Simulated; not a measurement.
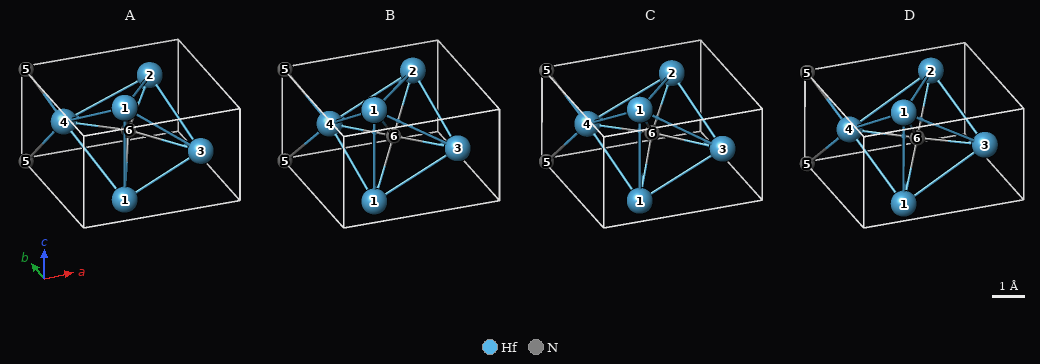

4 geometries from one relaxation of crystalline Hf$_{2}$N (set up in P1), in shuffled order. The picture is a ball-and-stick view of the cell of the calculation, seen from a free direction.

Case: cure: more steps.

Computed with an electronic-structure code, DFT PBEsol, scalar-relativistic, plane waves, PAW. (plane-wave cutoff 420 eV; k-point mesh 4 × 4 × 6; occupations gaussian; smearing width 0.1 eV; no spin polarisation; cell and atoms relaxed; force threshold 0.005 eV/Å; at most 100 steps)

> Put them in the order of the run, from the start to the converged end.

A, C, D, B. They are steps 0, 1, 2, 9, at +323 meV per atom, +66.5 meV per atom, +12.6 meV per atom relative to the last. The atom that moves furthest relative to the cell is Hf1 (0.33 Å roughly along [−3 1 −1]). Largest moves by element: Hf 0.33 Å, N 0.24 Å. The volume changes by −1.2 %, with a 5.313 → 5.297 Å (−0.3 %), b 5.313 → 5.296 Å (−0.3 %), c 3.242 → 3.225 Å (−0.5 %). Among the contacts that change: Hf1–Hf2 3.474 → 3.804 Å, Hf3–N6 2.527 → 2.208 Å, Hf1–Hf3 3.437 → 3.137 Å, Hf2–Hf3 3.419 → 3.137 Å. Among the angles between lasting bonds that change: Hf1–N6–Hf2 161.8° → 180.0°, Hf1–N6–Hf3 73.5° → 90.0°, Hf1–N6–Hf2 165.0° → 180.0°. The space group (tolerance 0.01 Å) goes from P1 (No. 1) to P4_2/mnm (No. 136). After 7 accepted moves (9 points after the start) the energy has fallen by 323 meV per atom. Largest force component: 3.5 eV/Å at the start, 0.0042 eV/Å at the end. The pressure goes from 9.04 to −0.03 GPa. The line search rejected the trial step at point 6 of the run, counted from 0. The SCF was repeated once at an unchanged geometry on a basis and grid sized afresh for the cell, which shifted the energy by 0.3 meV per atom at most.

The PBEsol cell relaxation behind this (6 atoms in its input) needed 9.2 min (wall time) on one thread of Arm Neoverse V1, with a peak memory of 0.54 GiB. The command was `dft run input.yaml --threads 1 --pin off --max-ram 2560MiB --backend cpu --events-out ev --progress --plain --runs-dir out`. The host was shared, and the program was a development build.
